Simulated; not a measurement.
## Electronic structure of HoIr in real space

The calculation's input:

```
crystal:
  lattice:
    - [3.4054046264, 0.0, 0.0]
    - [0.0, 3.4054046264, 0.0]
    - [0.0, 0.0, 3.4054046264]
  atoms:
    - { symbol: Ir, position: [0.5, 0.5, 0.5], spin: 0.6 }
    - { symbol: Ho, position: [0.0, 0.0, 0.0], spin: 4.0 }
hamiltonian:
  xc: pbe
  pseudopotentials: { kind: paw }
magnetization:
  spin_polarized: true
kpoints:
  mp_grid: { grid: [8, 8, 8] }
scf:
  occupations: { method: fermi_dirac, width: 0.05 }
output:
  forces: true
  stress: true
  eigenvalues: true
  write_density: true
  write_potential: true
  elf: true
  volumetric_format: npy
```

Command:

```sh
dft run input.yaml --threads 2 --pin off --max-ram 5120MiB --backend cpu --events-out ev --progress --plain --runs-dir out
```

Below, planes, directions and counts refer to the conventional cell (a = 3.41 Å, b = 3.41 Å, c = 3.41 Å, α = 90.00°, β = 90.00°, γ = 90.00°).

Space group Pm-3m; the SCF solution may not be the lowest one; no Hubbard U on the f states and no spin–orbit coupling; the program warned that a lower state may break the symmetry; spin-polarised.

These are results of an electronic-structure code, Kohn-Sham DFT of a periodic cell, PBE, built-in PAW, not measurements.

In a PAW calculation such maps are meaningful between the atoms, not at the nuclei.

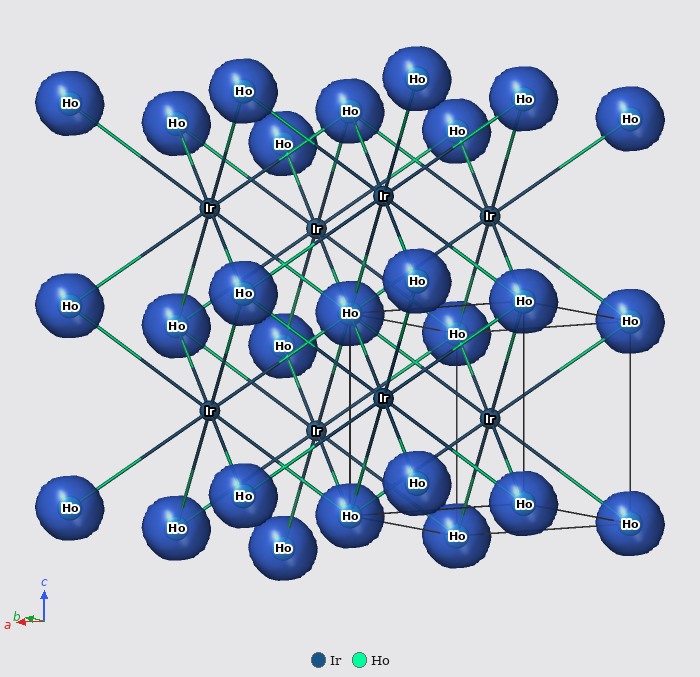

Figure 1. Isosurface of the magnetisation density (up minus down) at +1.5 e/Å³ (blue), seen at an oblique angle. Sticks mark near contacts.

> Which atoms carry the moments, and with what signs?

The spin density sits on Ho: +3.8 μB in one cell of 2 atoms: parallel moments, as they must be, since the calculation's own cell holds one magnetic site. The cell of the calculation (2 atoms) carries 3.8 μB of net spin moment.

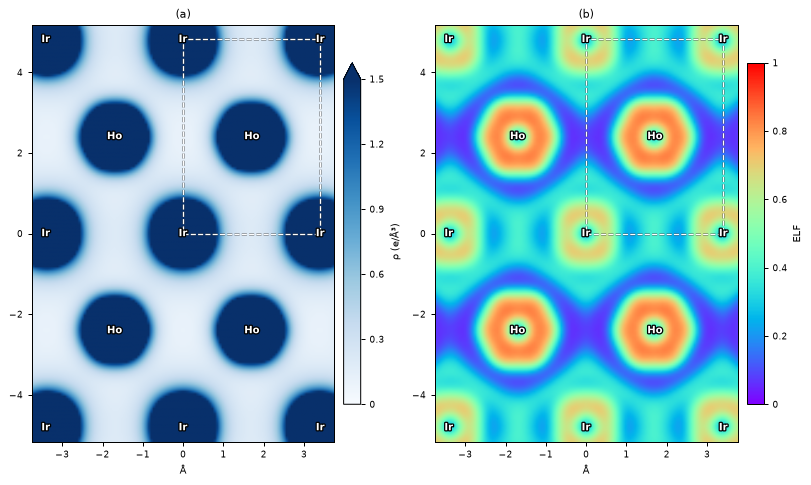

Figure 2. (a) valence electron density; (b) electron localisation function on the (011) plane of the conventional cell.

> What do the fields say about this system?

- The plane passes through Ir and Ho nuclei.
- Ho–Ir (2.95 Å): ρ is about 0.26 e/Å³ halfway; the ELF is about 0.20 at the midpoint (no shared electron pair shows on this line).
- Between the atoms the lowest density in this plane is 0.11 e/Å³.
- The features right at Ir and Ho lie inside the PAW spheres, where the map follows smoothed inner orbitals and isn't to be read closely.

The PBE single point behind this (2 atoms in its input) took 2.4 min of wall time on 2 threads of Intel Xeon at 2.7 GHz, with a peak memory of 1.1 GiB. The host was shared, so the time is rough. The program was a development build.
